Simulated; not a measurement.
## Run report: SiO₂, optical-spectrum calculation

System: SiO₂ (P4₃2₁2, 12 atoms in the cell).
Method: DFT LDA, scalar-relativistic, plane waves, PAW, no spin polarisation.

The structure derives from an entry of the Crystallography Open Database. It belongs to a series of runs on one base structure; here: independent-particle dielectric function.

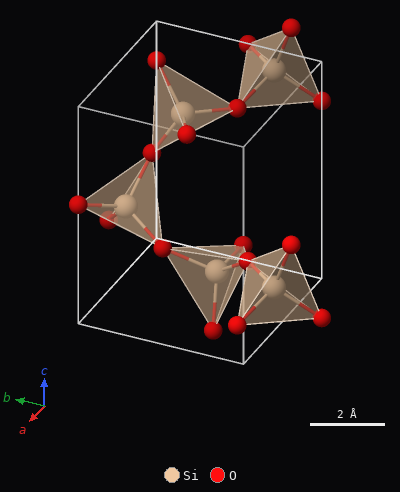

The input geometry (polyhedral view of the cell of the calculation, seen at an oblique angle; polyhedra are completed across the faces of the cell). An atom can appear more than once, as a periodic image.

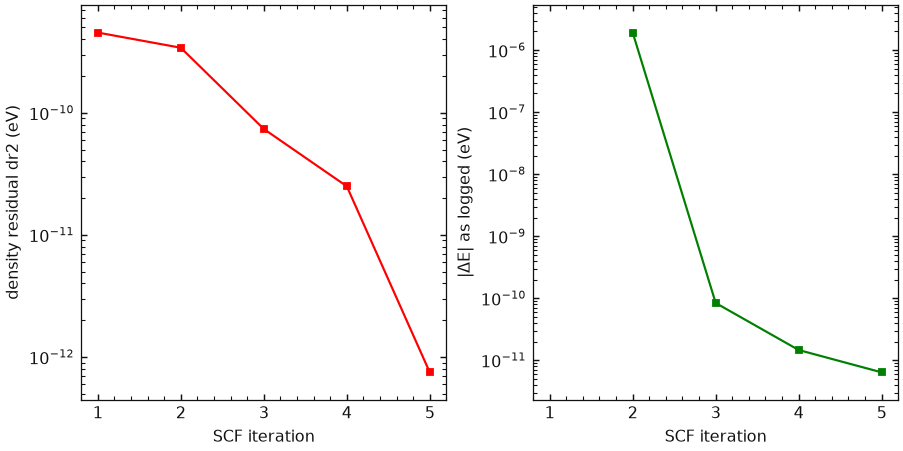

Convergence of the self-consistent field: density residual dr2 and size of the energy change against the SCF iteration. The residual falls at every step.

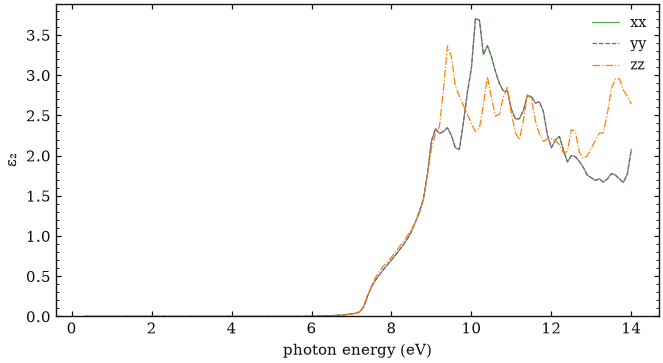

Imaginary part of the dielectric function from interband transitions of independent particles. Its largest value, about 3.2 on average over the axes, is at 10.4 eV.

The input that produced these results follows, with the program's output.

Input file
```yaml
crystal:
  lattice:
    - [4.9432770552, 0.0, 0.0]
    - [0.0, 4.9432770552, 0.0]
    - [0.0, 0.0, 6.86838846]
  atoms:
    - { symbol: Si, position: [0.8044407748, 0.8044407748, 0.5] }
    - { symbol: Si, position: [0.6955592252, 0.3044407748, 0.25] }
    - { symbol: Si, position: [0.1955592252, 0.1955592252, 0.0] }
    - { symbol: Si, position: [0.3044407748, 0.6955592252, 0.75] }
    - { symbol: O, position: [0.2627190551, 0.3865513349, 0.8166102386] }
    - { symbol: O, position: [0.1134486651, 0.7627190551, 0.5666102386] }
    - { symbol: O, position: [0.7372809449, 0.6134486651, 0.3166102386] }
    - { symbol: O, position: [0.8865513349, 0.2372809449, 0.0666102386] }
    - { symbol: O, position: [0.7627190551, 0.1134486651, 0.4333897614] }
    - { symbol: O, position: [0.6134486651, 0.7372809449, 0.6833897614] }
    - { symbol: O, position: [0.2372809449, 0.8865513349, 0.9333897614] }
    - { symbol: O, position: [0.3865513349, 0.2627190551, 0.1833897614] }
basis:
  ecutwfc: 420
kpoints:
  mp_grid: { grid: [6, 6, 4] }
hamiltonian:
  xc: lda
scf:
  occupations: { method: gaussian, width: 0.01 }
  n_extra_bands: 48
output:
  eigenvalues: true
  optics: { e_range: [0, 14], sigma: 0.1, nscf_kmesh: { grid: [8, 8, 6] } }
checkpoint:
  read: start.run
  write: ck
  compress: false
  write_wavefunctions: false
  write_every: 100000
```

Launch command:
```bash
dft run input.yaml --threads 4 --pin off --max-ram 12288MiB --backend cpu --events-out ev --progress --plain --runs-dir out
```

Output
```
scf.n_extra_bands = 48 over 32 filled bands (N_el = 64.0): the run solves 80 bands
Engine: dft, x86_64-unknown-linux-gnu
Pseudopotentials: kind: paw
Pseudopotential: Si, paw, valence charge 4, recommended cutoff 420 eV (normal), Si.paw
Pseudopotential: O, paw, valence charge 6, recommended cutoff 420 eV (normal), O.paw
Functional definition: SPW92
  exchange = slater_x
  correlation = pw_c
Crystal: 12 atoms, lattice volume = 167.836 Å³
Basis set: ecut = 420 eV, 3291 PW (Γ)
Bands: 80, of which v1, the nominal top of the filled ones, is band 32 counted from 1 (31 counted from 0)
Symmetry: 8 space group operations
Space group: P43212 (ITA 96), of the structure as read, at distance tolerance 5.5e-5 Å
k-points: 30 of 144 (time reversal used)
Non-local potential: Si, projectors of the file, l = 0: 2, l = 1: 2, l = 2: 2
Non-local potential: O, projectors of the file, l = 0: 2, l = 1: 2, l = 2: 1
PAW form: soft (Blöchl's): semilocal exchange-correlation on the pseudo side does not see the compensation charge
PAW frozen core: Si, regenerated for the run's functional, and the local potential with it (the file was generated under x = pbe(κ = 0.804, μ = 0.2195149727645171), c = pbe(β = 0.06672455060314922))
PAW frozen core: O, regenerated for the run's functional, and the local potential with it (the file was generated under x = pbe(κ = 0.804, μ = 0.2195149727645171), c = pbe(β = 0.06672455060314922))
PAW one-centre angular grid: Si, 110 points (default); XC on 64 Gauss nodes
PAW one-centre angular grid: O, 110 points (default); XC on 64 Gauss nodes
Initial density: read from a saved state, or passed on in memory by an earlier SCF of this step, an earlier step, the calling program or the single point that the run made first
Initial wavefunctions: pseudopotential atomic-orbital guess
Functional: x = slater, c = lda
iter 1 solved again at ethr=1.09e-7 eV; its pass at ethr=3.10e-3 eV (dr2=6.95e-5 eV) is discarded
SCF iter   1: F=—  HF=-6890.742833 eV  |F-HF|=—  |Δ(HF+E_count)|=         —  Δρ=7.89e-7  dr2=4.54e-10  ethr=1.09e-7  ⟨swp⟩=9.7  Hψ=21808  notcnv=0  defer=8
eigensolver tolerance schedule: the retry pair's looser diagonalisation over-reported the residual by 153044.72 of it (diagonalisation noise at an unbounded share of the residual, at the tolerance the schedule requests for it); recorded, not acted on — ethr = c·dr2/N_el stays at c = 1.0e-1
preconditioner: auto → Resta (q_TF=auto, 2.323 Å⁻¹)  ε∞=2.0  [insulator: Δε(μ)=5.553 eV  Ē_g=22.637 eV  σ=0.010 eV  W_gap=1.00  n_scr=36 (ndim 8)  ℏωp=22.9 eV  f_vac=0.200  D(μ)=0.00/eV (n_scr^D=0)  ε∞_Penn≈2.0]
SCF iter   2: F=—  HF=-6890.742835 eV  |F-HF|=—  |Δ(HF+E_count)|=   1.92e-6  Δρ=6.03e-7  dr2=3.41e-10  ethr=1.00e-12  ⟨swp⟩=3.1  Hψ=4411  notcnv=0  defer=6
SCF iter   3: F=—  HF=-6890.742835 eV  |F-HF|=—  |Δ(HF+E_count)|=  8.37e-11  Δρ=3.03e-7  dr2=7.37e-11  ethr=1.00e-12  ⟨swp⟩=1.1  Hψ=2137  notcnv=0  defer=6
SCF iter   4: F=—  HF=-6890.742835 eV  |F-HF|=—  |Δ(HF+E_count)|=  1.46e-11  Δρ=1.84e-7  dr2=2.50e-11  ethr=1.00e-12  ⟨swp⟩=1.0  Hψ=2080  notcnv=0  defer=6
SCF iter   5: F=-6890.742835 eV  HF=-6890.742835 eV  |F-HF|=9.09e-13  |Δ(HF+E_count)|=  6.37e-12  Δρ=3.62e-8  dr2=7.48e-13  ethr=1.00e-12  ⟨swp⟩=5.5  Hψ=7695  notcnv=0
SCF 1 converged in 5 iterations: F = -6890.742835 eV  dr2 = 7.48e-13
  greatest PAW one-centre occupation: 0.858 electrons in one spin orbital (limit 2), on the O atom at site 7 (counted from 0), in its partial waves of l = 0
NSCF: frozen V_eff on 60 k-points
Optics k sum: 0 of 60 k-points
Optics k sum: 3 of 60 k-points
Optics k sum: 6 of 60 k-points
Optics k sum: 9 of 60 k-points
Optics k sum: 12 of 60 k-points
Optics k sum: 15 of 60 k-points
Optics k sum: 18 of 60 k-points
Optics k sum: 21 of 60 k-points
Optics k sum: 24 of 60 k-points
Optics k sum: 27 of 60 k-points
Optics k sum: 30 of 60 k-points
Optics k sum: 33 of 60 k-points
Optics k sum: 36 of 60 k-points
Optics k sum: 39 of 60 k-points
Optics k sum: 42 of 60 k-points
Optics k sum: 45 of 60 k-points
Optics k sum: 48 of 60 k-points
Optics k sum: 51 of 60 k-points
Optics k sum: 54 of 60 k-points
Optics k sum: 57 of 60 k-points
Optics k sum: 60 of 60 k-points
Optics k sum: 0 of 60 k-points
Optics k sum: 3 of 60 k-points
Optics k sum: 6 of 60 k-points
Optics k sum: 9 of 60 k-points
Optics k sum: 12 of 60 k-points
Optics k sum: 15 of 60 k-points
Optics k sum: 18 of 60 k-points
Optics k sum: 21 of 60 k-points
Optics k sum: 24 of 60 k-points
Optics k sum: 27 of 60 k-points
Optics k sum: 30 of 60 k-points
Optics k sum: 33 of 60 k-points
Optics k sum: 36 of 60 k-points
Optics k sum: 39 of 60 k-points
Optics k sum: 42 of 60 k-points
Optics k sum: 45 of 60 k-points
Optics k sum: 48 of 60 k-points
Optics k sum: 51 of 60 k-points
Optics k sum: 54 of 60 k-points
Optics k sum: 57 of 60 k-points
Optics k sum: 60 of 60 k-points
SCF converged after 5 iterations
Free energy (F): -6890.742835 eV
Harris-Foulkes:  -6890.742835 eV  (|F-HF|=9.09e-13)
Internal energy: -6890.742835 eV  (E = F + TS)
E sigma→0 (E₀):  -6890.742835 eV
Fermi energy:    4.032502 eV
--- Per-component energies (eV) ---
  E_band       = -359.963663
  E_kinetic    = 1603.070806
  E_local      = -4419.556856  (includes V_loc(G=0)·N_el)
  E_nonlocal   = 502.577020
  E_hartree    = 1606.068812
  E_xc         = -803.211636
  E_vxc        = -939.942601  (∫ρ·V_xc dr)
  E_paw        = -3132.420719  (= ΣΔE_a)
  E_vpaw       = -318.270959  (= ΣTr[D̂ρ^β])
  E_aug_tail   = 0.021290  (compensation charges beyond the density's cutoff)
  E_ewald      = -2248.404247
  E_core_change = 1.112695  (= ΣΔE_core)
  E_smearing   = -0.000000  (= −TS)
  E_closure    = -0.000000  (closes the sum)
  Σ components = -6890.742835   (vs F -6890.742835, Δ=0.00e0)
--- Band table (eV; the first three rows and the last of 30) ---
  k-point 0: bands = ["-18.0107", "-17.0629", "-17.0629", "-15.8366", "-15.7825", "-15.7760", "-15.7670", "-15.7670", "-8.2500", "-6.1269", "-6.1269", "-4.6057", "-4.4663", "-4.4663", "-3.9513", "-3.7872", "-1.8033", "-1.7774", "-1.7774", "-1.1842", "-1.0434", "-0.7662", "-0.5371", "-0.5027", "-0.5027", "-0.0651", "-0.0651", "-0.0452", "0.5634", "0.9340", "0.9340", "1.2558", "6.8092", "9.8828", "9.8828", "10.4173", "10.4173", "10.7142", "11.2231", "12.0709", "12.2448", "12.2448", "12.5519", "12.7336", "12.8588", "13.2255", "13.2255", "13.7276", "13.7276", "14.0893", "14.4845", "14.8783", "15.8805", "15.8805", "16.0365", "16.6426", "17.0224", "17.7173", "17.8731", "18.1621", "18.1621", "18.5992", "18.5992", "18.7179", "19.9795", "19.9795", "20.0390", "20.3038", "21.0308", "22.2472", "23.3096", "23.3096", "24.0520", "24.0979", "24.5906", "25.0916", "25.0916", "25.3587", "25.4576", "26.0110"]
  k-point 1: bands = ["-17.9441", "-17.4468", "-16.6416", "-15.9478", "-15.7797", "-15.7751", "-15.7692", "-15.7684", "-8.0696", "-6.8837", "-5.4448", "-4.6892", "-4.4436", "-4.3494", "-4.0642", "-3.8915", "-1.7411", "-1.7362", "-1.6470", "-1.1351", "-0.9786", "-0.7454", "-0.6938", "-0.6082", "-0.5420", "-0.4200", "0.0828", "0.3743", "0.6049", "0.7220", "0.9129", "1.1405", "7.1693", "9.1972", "10.0879", "10.4845", "10.7232", "10.8399", "11.0012", "12.0326", "12.0647", "12.3665", "12.3779", "12.4806", "12.9844", "13.0819", "13.5690", "13.7548", "13.7619", "14.1245", "14.4685", "14.8067", "15.4471", "16.1516", "16.3805", "16.5367", "17.4153", "17.6608", "17.7787", "18.0750", "18.0930", "18.5386", "18.6655", "19.0132", "19.5652", "20.0641", "20.2724", "20.8029", "21.1628", "22.2441", "22.7938", "22.9297", "23.5038", "24.0552", "24.1481", "24.8673", "25.0685", "25.3774", "25.7529", "25.8681"]
  k-point 2: bands = ["-17.7503", "-17.7503", "-16.2434", "-16.2434", "-15.7736", "-15.7736", "-15.7726", "-15.7726", "-7.5763", "-7.5763", "-4.9556", "-4.9556", "-4.2842", "-4.2842", "-4.1280", "-4.1280", "-1.6840", "-1.6840", "-1.3241", "-1.3241", "-0.8454", "-0.8454", "-0.6567", "-0.6567", "-0.6430", "-0.6430", "0.3753", "0.3753", "0.6974", "0.6974", "0.8617", "0.8617", "8.0858", "8.0858", "10.4525", "10.4525", "10.8220", "10.8220", "11.5499", "11.5499", "11.8054", "11.8054", "12.5972", "12.5972", "13.0373", "13.0373", "13.4072", "13.4072", "14.4201", "14.4201", "14.7514", "14.7514", "15.3310", "15.3310", "16.7209", "16.7209", "17.6865", "17.6865", "17.7446", "17.7446", "18.4930", "18.4930", "18.7385", "18.7385", "19.9039", "19.9039", "21.0333", "21.0333", "21.6763", "21.6763", "22.0264", "22.0264", "23.4643", "23.4643", "24.5584", "24.5584", "25.5114", "25.5114", "25.6718", "25.6718"]
  k-point 29: bands = ["-17.0213", "-17.0213", "-17.0213", "-17.0213", "-15.8567", "-15.8567", "-15.8567", "-15.8567", "-6.1613", "-6.1613", "-6.1613", "-6.1613", "-3.8144", "-3.8144", "-3.8144", "-3.8144", "-1.8066", "-1.8066", "-1.8066", "-1.8066", "-1.0416", "-1.0416", "-1.0416", "-1.0416", "-0.1032", "-0.1032", "-0.1032", "-0.1032", "0.6501", "0.6501", "0.6501", "0.6501", "10.3030", "10.3030", "10.3030", "10.3030", "10.9130", "10.9130", "10.9130", "10.9130", "11.4493", "11.4493", "11.4493", "11.4493", "13.9509", "13.9509", "13.9509", "13.9509", "14.3370", "14.3370", "14.3370", "14.3370", "16.1615", "16.1615", "16.1615", "16.1615", "17.5532", "17.5532", "17.5532", "17.5532", "19.0435", "19.0435", "19.0435", "19.0435", "20.1606", "20.1606", "20.1606", "20.1606", "22.4108", "22.4108", "22.4108", "22.4108", "23.2016", "23.2016", "23.2016", "23.2016", "24.7590", "24.7590", "24.7590", "24.7590"]
```

Key numbers

- outcome: converged
- space group (tolerance 0.01 Å): P4₃2₁2 (96)
- electrons treated: 64
- free energy: −6890.7428 eV
- Fermi energy: 4.033 eV
- gap on the k-point mesh: 5.55 eV
- hardware: 4 threads of Intel Xeon (Granite Rapids), 32 GiB of memory available, shared host
- wall time: 56 s (CPU time 3.6 min)
- peak memory: 2.8 GiB
